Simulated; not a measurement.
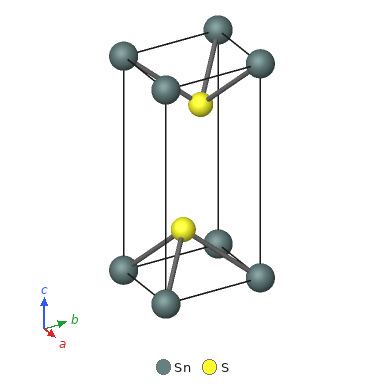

System: SnS₂, space group P-3m1 (No. 164). The picture shows the cell.

Structure:
```yaml
crystal:
  lattice:
    - [3.66974, 0.00000, 0.00000]
    - [-1.83487, 3.17809, 0.00000]
    - [0.00000, 0.00000, 5.79992]
  atoms:
    - { symbol: Sn, position: [0.00000, 0.00000, 0.00000] }
    - { symbol: S, position: [0.66667, 0.33333, 0.25486] }
    - { symbol: S, position: [0.33333, 0.66667, 0.74514] }
```

Calculation: deformation of a crystal at fixed volume, lengths along the axis scaled against those across it, fractional coordinates fixed, by plane-wave density functional theory with PAW datasets, free energies less that of the undisturbed cell; scalar-relativistic. Level: PBE with D3(BJ), no spin polarisation.

wave cutoff 420 eV; k mesh 12×12×6; occupations Gaussian; smearing width 0.05 eV; k shift (0, 0, 0) (mesh steps); start relaxed; path axial; axis direction (0, 0, 1) (Cartesian unit vector).

Describe the result: the energy change against relative axial ratio. The relative axial ratio takes the values 0.80, 0.85, 0.92, 0.96, 1.00, 1.05, 1.10, 1.20, 1.30.

The energy change is 122 meV/atom at relative axial ratio 0.80 and 320 meV/atom at 1.30; the lowest computed point is at relative axial ratio 1.00 (0 meV/atom).

```tsv
axial ratio relative to the start	energy change (meV/atom)
0.80	122
0.85	72
0.92	21
0.96	6
1.00	0
1.05	9
1.10	35
1.20	143
1.30	320
```

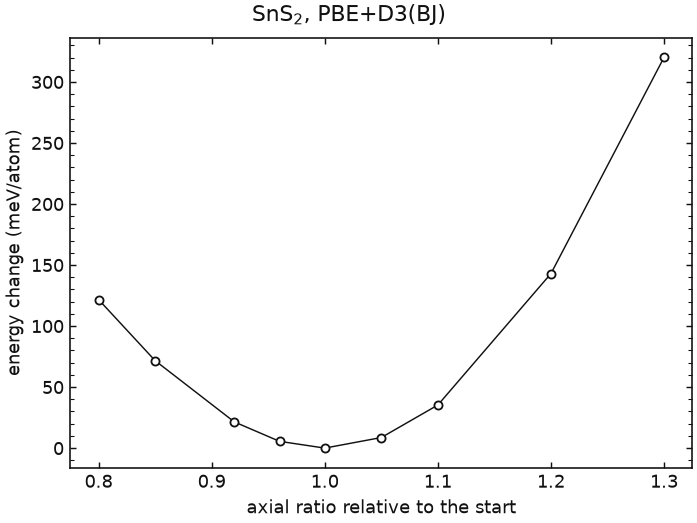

Keep in mind: gap closes along the scan on a mesh chosen for the insulator; the atomic fractions, and in a volume scan the shape, are frozen while scaling, which makes layered, chain and framework solids too stiff.

Timing: 9 of the runs behind this (PBE+D3(BJ) single point; inputs of 3 atoms) took 5.5 to 8.8 s of wall time each (median 6.2 s), on one thread of Intel Xeon Platinum 8259CL (Skylake/Cascade Lake). Launch command: `dft run input.yaml --threads 1 --pin off --max-ram 2560MiB --backend cpu --events-out ev --progress --plain --runs-dir out`. The hosts were shared, and the program was a development build.
